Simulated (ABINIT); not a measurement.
Electronic-structure run, with input and output: W (part 1 of 3)

The run: band-structure run of W (1 atom in the cell). Method and program: Kohn-Sham DFT of a periodic cell, PBE, JTH PAW PBE v2.0, no spin polarisation (ABINIT 10.8.3).

The structure derives from an entry of the Crystallography Open Database.

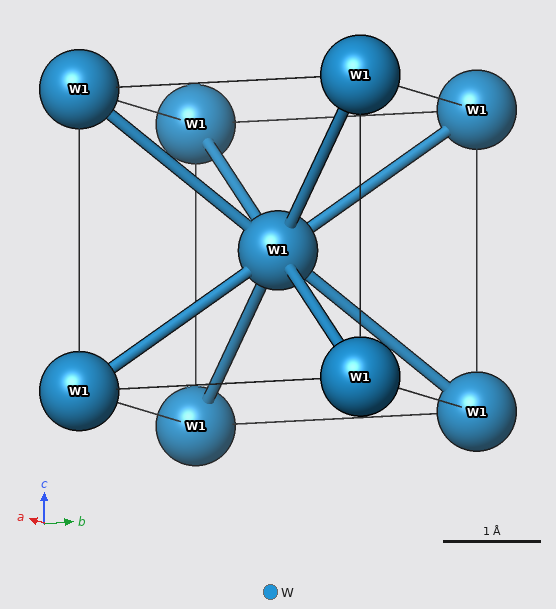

Figure 1. The input geometry (ball-and-stick view of the cell 2 times as large as that of the calculation, set on its symmetry axes, seen at an oblique angle; atoms are numbered from 1 in the order of the input).

Summary

```csv
quantity,value
outcome,converged
space group (tolerance 0.01 Å),Im-3m (229)
electrons treated,14
free energy,−1878.4511 eV
Fermi energy,9.726 eV
gap on the k-point mesh,none (metallic)
pressure,4.51 GPa
largest force (length of the vector),under 0.001 eV/Å
hardware,"1 thread of Arm Neoverse V1, 24 GiB of memory available, shared host"
```

Spin–orbit coupling is left out, which matters for W.

The input
```
# Datasets: ground state, then fixed potential
ndtset 2

# Pseudopotentials
pp_dirpath "./"
pseudos "W.GGA_PBE-JTH.xml"

# Structure
acell 2.7407019351 2.7407019351 2.7407019351 Angstrom
rprim
    -0.5773502692     0.5773502692     0.5773502692
     0.5773502692    -0.5773502692     0.5773502692
     0.5773502692     0.5773502692    -0.5773502692
ntypat 1
znucl 74
natom 1
typat 1
xred
     0.0000000000     0.0000000000     0.0000000000

# Plane-wave basis
ecut 15.0
pawecutdg 30.0

# Exchange and correlation
ixc 11

# Bands and occupations
occopt 3
tsmear 0.00183747

# SCF cycle
nstep 100

# Output
iomode 3
prtwf 0
prteig 0
prtebands 0
enunit 1
prtden1 1
prtvha1 1
prtvclmb1 1
prtpot1 1

# Dataset 1
kptopt1 1
ngkpt1 12 12 12
nshiftk1 1
shiftk1 0.0 0.0 0.0
nband1 11
tolvrs1 1.0e-9

# Dataset 2: bands along G-H-N-G-P-H
iscf2 -2
getden2 1
nband2 15
nbdbuf2 2
tolwfr2 1.0e-12
kptopt2 -5
ndivsm2 5
prteig2 1
prtvol2 -3
kptbounds2
     0.0000000000     0.0000000000     0.0000000000
     0.5000000000    -0.5000000000     0.5000000000
     0.0000000000     0.0000000000     0.5000000000
     0.0000000000     0.0000000000     0.0000000000
     0.2500000000     0.2500000000     0.2500000000
     0.5000000000    -0.5000000000     0.5000000000
```

Launched with:
```bash
abinit run.abi > log 2>&1
```

Log
```
.Version 10.8.3 of ABINIT
 DATASET    1 : space group Im -3 m (#229); Bravais cI (body-center cubic)
================================================================================
 Values of the parameters that define the memory need for DATASET  1.
     intxc =       0    ionmov =       0      iscf =      17    lmnmax =      18
     lnmax =       6     mgfft =      20  mpssoang =       3    mqgrid =    3001
     natom =       1  nloc_mem =       2    nspden =       1   nspinor =       1
    nsppol =       1      nsym =      48    n1xccc =       1    ntypat =       1
    occopt =       3   xclevel =       2
       mpw =         317          nfft =        8000          nkpt =          72
 PAW method is used; the additional fine FFT grid is defined by:
   mgfftf=        27    nfftf =     19683
================================================================================
================================================================================

 DATASET    2 : space group Im -3 m (#229); Bravais cI (body-center cubic)
================================================================================
 Values of the parameters that define the memory need for DATASET  2.
     intxc =       0    ionmov =       0      iscf =      -2    lmnmax =      18
     lnmax =       6     mgfft =      20  mpssoang =       3    mqgrid =    3001
     natom =       1  nloc_mem =       2    nspden =       1   nspinor =       1
    nsppol =       1      nsym =      48    n1xccc =       1    ntypat =       1
    occopt =       3   xclevel =       2
       mpw =         317          nfft =        8000          nkpt =          30
 PAW method is used; the additional fine FFT grid is defined by:
   mgfftf=        27    nfftf =     19683
================================================================================
================================================================================

--------------------------------------------------------------------------------
------------- Echo of variables that govern the present computation ------------
--------------------------------------------------------------------------------
 -outvars: echo values of preprocessed input variables --------
            acell      5.1791760501E+00  5.1791760501E+00  5.1791760501E+00 Bohr
              amu      1.83850000E+02
             ecut      1.50000000E+01 Hartree
           enunit           1
           getden1          0
           getden2          1
             iscf1         17
             iscf2         -2
              ixc          11
           jdtset        1    2
           kptopt1          1
           kptopt2         -5
         kptrlatt       12    0    0      0   12    0      0    0   12
          kptrlen1     6.21501126E+01
          kptrlen2     3.00000000E+01
            natom           1
            nband1         11
            nband2         15
           nbdbuf1          0
           nbdbuf2          2
           ndtset           2
           ndivsm1          0
           ndivsm2          5
            ngfft          20      20      20
          ngfftdg          27      27      27
             nkpt1         72
             nkpt2         30
            nstep         100
             nsym          48
           ntypat           1
           occopt           3
        pawecutdg      3.00000000E+01 Hartree
         pawxcdev           0
        prtebands           0
           prteig1          0
           prteig2          1
           prtpot1          1
           prtpot2          0
         prtvclmb1          1
         prtvclmb2          0
           prtvha1          1
           prtvha2          0
           prtvol1          0
           prtvol2         -3
            prtwf           0
            rprim     -5.7735026920E-01  5.7735026920E-01  5.7735026920E-01
                       5.7735026920E-01 -5.7735026920E-01  5.7735026920E-01
                       5.7735026920E-01  5.7735026920E-01 -5.7735026920E-01
           shiftk1     0.00000000E+00  0.00000000E+00  0.00000000E+00
           shiftk2     5.00000000E-01  5.00000000E-01  5.00000000E-01
          spgroup         229
           tolvrs1     1.00000000E-09
           tolvrs2     0.00000000E+00
           tolwfr1     0.00000000E+00
           tolwfr2     1.00000000E-12
           tsmear      1.83747000E-03 Hartree
            typat      1
           useylm           1
            znucl       74.00000

================================================================================

 chkinp: Checking input parameters for consistency, jdtset=   1.

 chkinp: Checking input parameters for consistency, jdtset=   2.

================================================================================
== DATASET  1 ==================================================================

--- !DatasetInfo
iteration_state: {dtset: 1, }
dimensions: {natom: 1, nkpt: 72, mband: 11, nsppol: 1, nspinor: 1, nspden: 1, mpw: 317, }
cutoff_energies: {ecut:  15.0, pawecutdg:  30.0, }
electrons: {nelect:   1.40000000E+01, charge:   0.00000000E+00, occopt:   3.00000000E+00, tsmear:   1.83747000E-03, }
meta: {optdriver: 0, ionmov: 0, optcell: 0, iscf: 17, paral_kgb: 0, }
...

 Exchange-correlation functional for the present dataset will be:
  GGA: Perdew-Burke-Ernzerhof functional - ixc=11
  J.P.Perdew, K.Burke, M.Ernzerhof, PRL 77, 3865 (1996)

 Real(R)+Recip(G) space primitive vectors, cartesian coordinates (Bohr,Bohr^-1):
 R(1)= -2.9901987  2.9901987  2.9901987  G(1)=  0.0000000  0.1672130  0.1672130
 R(2)=  2.9901987 -2.9901987  2.9901987  G(2)=  0.1672130  0.0000000  0.1672130
 R(3)=  2.9901987  2.9901987 -2.9901987  G(3)=  0.1672130  0.1672130  0.0000000
 Unit cell volume ucvol=  1.0694491E+02 bohr^3
 Angles (23,13,12)=  1.09471221E+02  1.09471221E+02  1.09471221E+02 degrees

 Coarse grid specifications (used for wave-functions):

 getcut: wavevector=  0.0000  0.0000  0.0000  ngfft=  20  20  20
         ecut(hartree)=     15.000   => boxcut(ratio)=   2.22045

 getcut : COMMENT -
  Note that boxcut > 2.2 ; recall that boxcut=Gcut(box)/Gcut(sphere) = 2
  is sufficient for exact treatment of convolution.
  Such a large boxcut is a waste : you could raise ecut
  e.g. ecut=   18.489044 Hartrees makes boxcut=2

 Fine grid specifications (used for densities):

 getcut: wavevector=  0.0000  0.0000  0.0000  ngfft=  27  27  27
         ecut(hartree)=     30.000   => boxcut(ratio)=   2.03905

--- Pseudopotential description ------------------------------------------------
- pspini: atom type   1  psp file is ./W.GGA_PBE-JTH.xml
 Pseudopotential format is: paw10
 basis_size (lnmax)=  6 (lmn_size= 18), orbitals=   0   0   1   1   2   2
 Spheres core radius: rc_sph= 2.41188978
 Shapefunction is BESSEL type: shapef(r,l)=aa(1,l)*jl(q(1,l)*r)+aa(2,l)*jl(q(2,l)*r)
 Radius for shape functions =  2.10354610
 Compensation charge density is not taken into account in XC energy/potential

   6.59015510E+02                                ecore*ucvol(ha*bohr**3)
--------------------------------------------------------------------------------

================================================================================

--- !BeginCycle
iteration_state: {dtset: 1, }
solver: {iscf: 17, nstep: 100, nline: 4, wfoptalg: 10, }
tolerances: {tolvrs: 1.00E-09, }
...

     iter   Etot(hartree)      deltaE(h)  residm     nres2
 ETOT  1  -67.419508791350    -6.742E+01 1.300E+01 3.580E+00
 ETOT  2  -69.053873556136    -1.634E+00 6.260E-02 3.918E+00
 ETOT  3  -69.038007971480     1.587E-02 2.063E-02 1.156E+00
 ETOT  4  -69.031325105285     6.683E-03 3.652E-02 1.387E-02
 ETOT  5  -69.031976677026    -6.516E-04 2.003E-03 3.684E-02
 ETOT  6  -69.031798862501     1.778E-04 1.171E-03 1.799E-04
 ETOT  7  -69.031805813829    -6.951E-06 2.886E-03 2.195E-04
 ETOT  8  -69.031805354267     4.596E-07 1.461E-03 6.426E-05
 ETOT  9  -69.031805023067     3.312E-07 2.701E-04 5.425E-06
 ETOT 10  -69.031805029514    -6.447E-09 5.238E-04 8.668E-08
 ETOT 11  -69.031805031445    -1.932E-09 5.657E-05 2.408E-08
 ETOT 12  -69.031805031338     1.075E-10 1.106E-04 5.776E-09
 ETOT 13  -69.031805031331     6.722E-12 2.193E-05 2.573E-09
 ETOT 14  -69.031805031321     1.053E-11 2.680E-05 5.130E-10

 At SCF step   14       nres2   =  5.13E-10 < tolvrs=  1.00E-09 =>converged.

 Cartesian components of stress tensor (hartree/bohr^3)
  sigma(1 1)= -1.53434823E-04  sigma(3 2)=  0.00000000E+00
  sigma(2 2)= -1.53434823E-04  sigma(3 1)=  0.00000000E+00
  sigma(3 3)= -1.53434823E-04  sigma(2 1)=  0.00000000E+00

--- !ResultsGS
iteration_state: {dtset: 1, }
comment   : Summary of ground state results
lattice_vectors:
- [ -2.9901987,   2.9901987,   2.9901987, ]
- [  2.9901987,  -2.9901987,   2.9901987, ]
- [  2.9901987,   2.9901987,  -2.9901987, ]
lattice_lengths: [   5.17918,    5.17918,    5.17918, ]
lattice_angles: [109.471, 109.471, 109.471, ] # degrees, (23, 13, 12)
lattice_volume:   1.0694491E+02
convergence: {deltae:  1.053E-11, res2:  5.130E-10, residm:  2.680E-05, diffor: null, }
etotal    :  -6.90318050E+01
entropy   :   0.00000000E+00
fermie    :   3.57432403E-01
cartesian_stress_tensor: # hartree/bohr^3
- [ -1.53434823E-04,   0.00000000E+00,   0.00000000E+00, ]
- [  0.00000000E+00,  -1.53434823E-04,   0.00000000E+00, ]
- [  0.00000000E+00,   0.00000000E+00,  -1.53434823E-04, ]
pressure_GPa:   4.5142E+00
xred      :
- [  0.0000E+00,   0.0000E+00,   0.0000E+00,  W]
cartesian_forces: # hartree/bohr
- [ -0.00000000E+00,  -0.00000000E+00,  -0.00000000E+00, ]
force_length_stats: {min:   0.00000000E+00, max:   0.00000000E+00, mean:   0.00000000E+00, }
...

 Integrated electronic density in atomic spheres:
 ------------------------------------------------
 Atom  Sphere_radius  Integrated_density
    1        2.41189         11.75860228

================================================================================

 ----iterations are completed or convergence reached----

 Mean square residual over all n,k,spin=   68.008E-09; max=  26.796E-06
 reduced coordinates (array xred) for    1 atoms
       0.000000000000      0.000000000000      0.000000000000
 rms dE/dt=  0.0000E+00; max dE/dt=  0.0000E+00; dE/dt below (all hartree)
    1       0.000000000000      0.000000000000      0.000000000000

 cartesian coordinates (angstrom) at end:
    1      0.00000000000000     0.00000000000000     0.00000000000000

 cartesian forces (hartree/bohr) at end:
    1     -0.00000000000000    -0.00000000000000    -0.00000000000000
 frms,max,avg= 0.0000000E+00 0.0000000E+00   0.000E+00  0.000E+00  0.000E+00 h/b

 cartesian forces (eV/Angstrom) at end:
    1     -0.00000000000000    -0.00000000000000    -0.00000000000000
 frms,max,avg= 0.0000000E+00 0.0000000E+00   0.000E+00  0.000E+00  0.000E+00 e/A
 length scales=  5.179176050084  5.179176050084  5.179176050084 bohr
              =  2.740701935100  2.740701935100  2.740701935100 angstroms
 Fermi (or HOMO) energy (eV) =   9.72623   Average Vxc (eV)= -13.29389
 Eigenvalues (   eV  ) for nkpt=  72  k points:
 kpt#   1, nband= 11, wtk=  0.00058, kpt=  0.0000  0.0000  0.0000 (reduced coord)
 -64.39873  -27.95147  -27.95147  -27.95147    0.16068    8.58372    8.58372    8.58372
  12.07132   12.07132   24.62140
 prteigrs : prtvol=0 or 1, do not print more k-points.

--- !EnergyTerms
iteration_state     : {dtset: 1, }
comment             : Components of total free energy in Hartree
kinetic             :  6.78073950844964E+00
hartree             :  9.99456909783132E+00
xc                  : -7.66410243206979E+00
Ewald energy        : -5.96356489005539E+01
psp_core            :  6.16219596797265E+00
local_psp           : -2.81311279123086E+01
PAW spherical_terms :  3.46173250640412E+00
internal            : -6.90316421642746E+01
'-kT*entropy'       : -1.73916800940731E-04
total_energy        : -6.90318160810755E+01
total_energy_eV     : -1.87845141064367E+03
...

--- !EnergyTermsDC
iteration_state     : {dtset: 1, }
comment             : '"Double-counting" decomposition of free energy'
band_energy         : -9.60080455748608E+00
Ewald energy        : -5.96356489005539E+01
psp_core            :  6.16219596797265E+00
xc_dc               : -1.34107941056399E+01
PAW spherical_terms :  7.45342048118758E+00
internal            : -6.90316311145196E+01
'-kT*entropy'       : -1.73916800940731E-04
total_energy_dc     : -6.90318050313206E+01
total_energy_dc_eV  : -1.87845110996452E+03
...

--- !EnergyTermsWithPAWCore
iteration_state     : {dtset: 1, }
comment             : 'Components of total free energy, including PAW core contributions'
Total energy        : -1.61429311374912E+04
Total energy DC     : -1.61429311264414E+04
Total energy (eV)   : -4.39271534324546E+05
Total energy DC (eV): -4.39271534023867E+05
...

 Cartesian components of stress tensor (hartree/bohr^3)
  sigma(1 1)= -1.53434823E-04  sigma(3 2)=  0.00000000E+00
  sigma(2 2)= -1.53434823E-04  sigma(3 1)=  0.00000000E+00
  sigma(3 3)= -1.53434823E-04  sigma(2 1)=  0.00000000E+00

-Cartesian components of stress tensor (GPa)         [Pressure=  4.5142E+00 GPa]
- sigma(1 1)= -4.51420835E+00  sigma(3 2)=  0.00000000E+00
- sigma(2 2)= -4.51420835E+00  sigma(3 1)=  0.00000000E+00
- sigma(3 3)= -4.51420835E+00  sigma(2 1)=  0.00000000E+00

================================================================================
== DATASET  2 ==================================================================

--- !DatasetInfo
iteration_state: {dtset: 2, }
dimensions: {natom: 1, nkpt: 30, mband: 15, nsppol: 1, nspinor: 1, nspden: 1, mpw: 317, }
cutoff_energies: {ecut:  15.0, pawecutdg:  30.0, }
electrons: {nelect:   1.40000000E+01, charge:   0.00000000E+00, occopt:   3.00000000E+00, tsmear:   1.83747000E-03, }
meta: {optdriver: 0, ionmov: 0, optcell: 0, iscf: -2, paral_kgb: 0, }
...

 mkfilename : getden/=0, take file _DEN from output of DATASET   1.

 Exchange-correlation functional for the present dataset will be:
  GGA: Perdew-Burke-Ernzerhof functional - ixc=11
  J.P.Perdew, K.Burke, M.Ernzerhof, PRL 77, 3865 (1996)

 Real(R)+Recip(G) space primitive vectors, cartesian coordinates (Bohr,Bohr^-1):
 R(1)= -2.9901987  2.9901987  2.9901987  G(1)=  0.0000000  0.1672130  0.1672130
 R(2)=  2.9901987 -2.9901987  2.9901987  G(2)=  0.1672130  0.0000000  0.1672130
 R(3)=  2.9901987  2.9901987 -2.9901987  G(3)=  0.1672130  0.1672130  0.0000000
 Unit cell volume ucvol=  1.0694491E+02 bohr^3
 Angles (23,13,12)=  1.09471221E+02  1.09471221E+02  1.09471221E+02 degrees

 Coarse grid specifications (used for wave-functions):

 getcut: wavevector=  0.0000  0.0000  0.0000  ngfft=  20  20  20
         ecut(hartree)=     15.000   => boxcut(ratio)=   2.22045

 getcut : COMMENT -
  Note that boxcut > 2.2 ; recall that boxcut=Gcut(box)/Gcut(sphere) = 2
  is sufficient for exact treatment of convolution.
  Such a large boxcut is a waste : you could raise ecut
  e.g. ecut=   18.489044 Hartrees makes boxcut=2

 Fine grid specifications (used for densities):

 getcut: wavevector=  0.0000  0.0000  0.0000  ngfft=  27  27  27
         ecut(hartree)=     30.000   => boxcut(ratio)=   2.03905
--------------------------------------------------------------------------------
```
